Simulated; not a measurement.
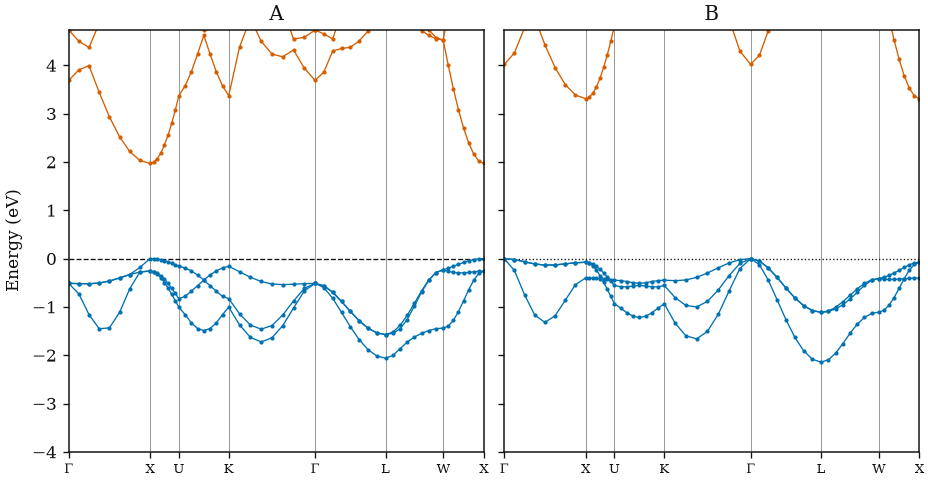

Band structures of two compounds with space group Fm-3m and 2 atoms in the cell that differ in one element, each in its own cell. Zero is the valence-band top, or the Fermi level for a metal. Computed with an electronic-structure code: DFT, PBE, all-electron PAW with datasets made for the crystal, scalar-relativistic, no spin polarisation.

Q: Which panel is which compound? They are SrO and BaO.

A: A is BaO; B is SrO. Gaps along the path: SrO 3.31 eV (indirect), at 17.0 Å³ per atom; BaO 1.97 eV (direct), at 20.8 Å³ per atom. Going from Sr to the heavier Ba narrows the gap by 1.34 eV.

Of two timed runs behind this (inputs of 2 atoms), the shorter took 5.3 s of wall time and the longer 15 s, on one thread of Intel Xeon Platinum 8488C (Sapphire Rapids). The hosts were shared, and the program was a development build.
